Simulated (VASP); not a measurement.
# NaLaS$_{2}$: 7 runs along one coordinate

System: NaLaS$_{2}$ (4 atoms in the cell).
Method: Kohn-Sham DFT of a periodic cell, PBE, VASP PAW PBE potentials, recommended, no spin polarisation (VASP 6.6.1).

The 7 runs differ only in the geometry, by an even scaling of the cell at fixed fractional positions. The structure derives from a Materials Project entry.

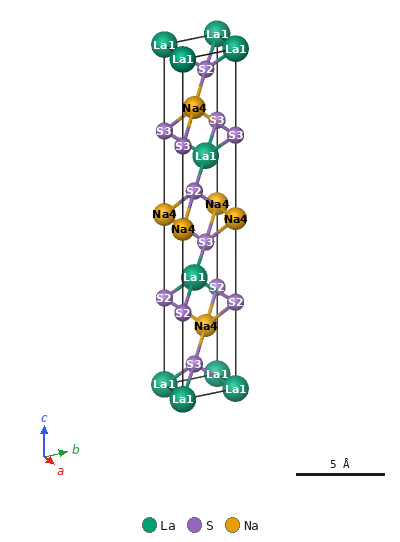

Figure 1. The structure of run 4 (ball-and-stick view of the cell 3 times as large as that of the calculation, set on its symmetry axes, seen slightly off an axis; atoms are numbered from 1 in the order of the input).

### INCAR of run 4
```
SYSTEM = NaLaS2
PREC = Accurate
ENCUT = 520
EDIFF = 1E-7
ISMEAR = -1
SIGMA = 0.05
LREAL = .False.
LASPH = .True.
NELM = 60
ALGO = Normal
ISIF = 2
LWAVE = .False.
LCHARG = .False.
GGA = PE
NBANDS = 23
```

### KPOINTS of run 4
```
Automatic mesh
0
Gamma
  7 7 7
  0 0 0
```

### POSCAR of run 4
```
NaLaS2
1.0
    2.1085211027      1.2173552262      6.6171558455
   -2.1085211027      1.2173552262      6.6171558455
    0.0000000000     -2.4347104525      6.6171558455
La S Na
1 2 1
Direct
    0.0000000000      0.0000000000      0.0000000000
    0.2543680900      0.2543680900      0.2543680900
    0.7456319100      0.7456319100      0.7456319100
    0.5000000000      0.5000000000      0.5000000000
```

Command:
```bash
cat potpaw_PBE.64/La/POTCAR potpaw_PBE.64/S/POTCAR potpaw_PBE.64/Na_pv/POTCAR > POTCAR
mpirun -np 1 vasp_std > vasp.out
```

Run 3 has the same physical settings and fractional positions; its lattice vectors (Å) are:
```
   2.094370    1.209185    6.572744
  -2.094370    1.209185    6.572744
   0.000000   -2.418370    6.572744
```

### Results, with one run withheld

| run | volume per atom (Å³) | free energy per atom, from the lowest run given (meV) | pressure (GPa) | gap on the mesh (eV) |
| --- | --- | --- | --- | --- |
| 1 | 23.949 | 21.52 | 4.31 | 2.58 |
| 2 | 24.458 | 10.07 | 2.85 | 2.59 |
| 3 | 24.968 | ? | ? | ? |
| 4 | 25.478 | 0.00 | 0.34 | 2.61 |
| 5 | 25.987 | 0.55 | −0.73 | 2.62 |
| 6 | 26.497 | 4.33 | −1.70 | 2.62 |
| 7 | 27.006 | 11.04 | −2.57 | 2.62 |

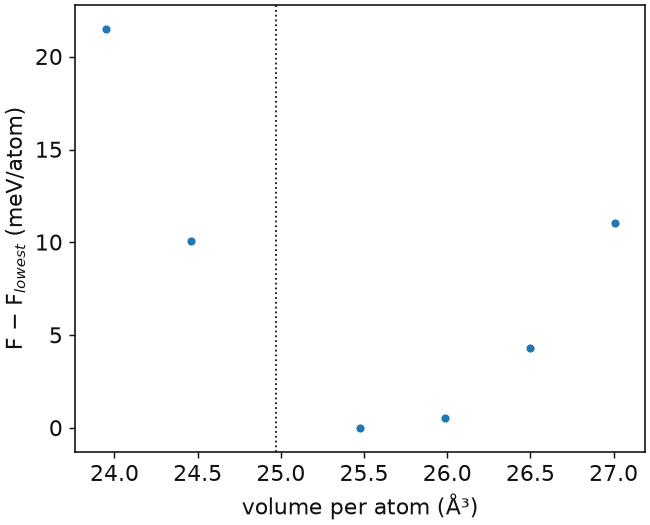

Figure 2. Free energy per atom of the runs given; the dotted line marks run 3.

What should run 3 give?

A cubic polynomial in V^(−2/3) (the Birch–Murnaghan form), fitted to the 6 runs given, misses them by at most 0.01 meV per atom. With x = V^(−2/3) − 0.11535 Å⁻², it reads F = −0.098253 + 552.2 x + 7.4788e+05 x² + 7.483e+05 x³ (meV per atom). At run 3 it gives 3.04 meV per atom, and the run itself gives 3.04. The slope of the fit gives a pressure −dF/dV of 1.56 GPa there, and the run prints 1.53 GPa. The fit has its minimum at 25.649 Å³ per atom, where V d²F/dV² gives 54.8 GPa. Cell shape and fractional positions are held, so this is the stiffness under even scaling; the relaxed bulk modulus wasn't computed. The gap on the mesh goes, without turning, from 2.58 eV in run 1 to 2.62 eV in run 7; run 3 has 2.60 eV. These are gaps of this functional on this mesh, which can miss the band edges; they aren't the measured gap.

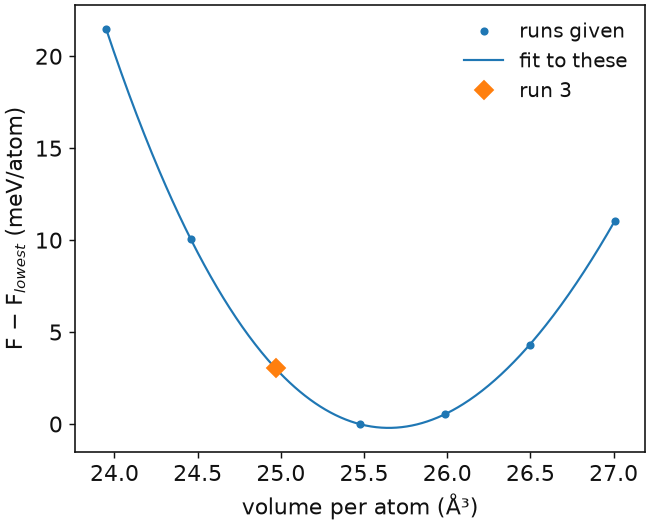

Figure 3. The fit and the withheld run.

### OSZICAR and lines of OUTCAR (run 3)
```
N       E                     dE             d eps       ncg     rms          rms(c)
DAV:   1     0.281607123782E+03    0.28161E+03   -0.12400E+04  2040   0.164E+03
DAV:   2     0.255370925123E+02   -0.25607E+03   -0.23101E+03  2577   0.305E+02
DAV:   3    -0.203534042874E+02   -0.45890E+02   -0.43466E+02  2913   0.149E+02
DAV:   4    -0.226370159169E+02   -0.22836E+01   -0.22773E+01  3409   0.315E+01
DAV:   5    -0.227258869345E+02   -0.88871E-01   -0.88835E-01  3141   0.512E+00    0.627E+00
DAV:   6    -0.219257794389E+02    0.80011E+00   -0.24200E+00  2851   0.658E+00    0.435E+00
DAV:   7    -0.218597440444E+02    0.66035E-01   -0.53480E-01  3242   0.375E+00    0.270E+00
DAV:   8    -0.218756063679E+02   -0.15862E-01   -0.67662E-02  3504   0.205E+00    0.410E-01
DAV:   9    -0.218756796200E+02   -0.73252E-04   -0.66353E-03  3567   0.696E-01    0.301E-01
DAV:  10    -0.218762861301E+02   -0.60651E-03   -0.16267E-03  3208   0.287E-01    0.108E-01
DAV:  11    -0.218764026910E+02   -0.11656E-03   -0.27594E-04  3126   0.108E-01    0.525E-02
DAV:  12    -0.218764436375E+02   -0.40946E-04   -0.94109E-05  3320   0.769E-02    0.201E-02
DAV:  13    -0.218764433361E+02    0.30140E-06   -0.66127E-06  3278   0.295E-02    0.793E-03
DAV:  14    -0.218764439483E+02   -0.61227E-06   -0.21205E-06  3486   0.106E-02    0.345E-03
DAV:  15    -0.218764440866E+02   -0.13826E-06   -0.27595E-07  2189   0.309E-03    0.134E-03
DAV:  16    -0.218764440771E+02    0.94710E-08   -0.19631E-08  1376   0.178E-03
   1 F= -.21876444E+02 E0= -.21876444E+02  d E =-.204786E-10
[... from OUTCAR:]
  free energy    TOTEN  =       -21.87644408 eV
  energy without entropy =      -21.87644408  energy(sigma->0) =      -21.87644408
 E-fermi :   4.4447     XC(G=0):  -8.9611     alpha+bet :-11.5327
  free  energy   TOTEN  =       -21.8764440771 eV
  energy  without entropy=      -21.8764440771  energy(sigma->0) =      -21.87644408
```

Wall time of the runs with 4 atoms in the input: PBE equation of state (6 runs), 5.4 to 7.1 min each; PBE single point, 7.7 min. They ran on one MPI rank of Intel Xeon Platinum 8259CL (Skylake/Cascade Lake). Each time covers all that its run computed. The hosts were shared, so the times are rough.
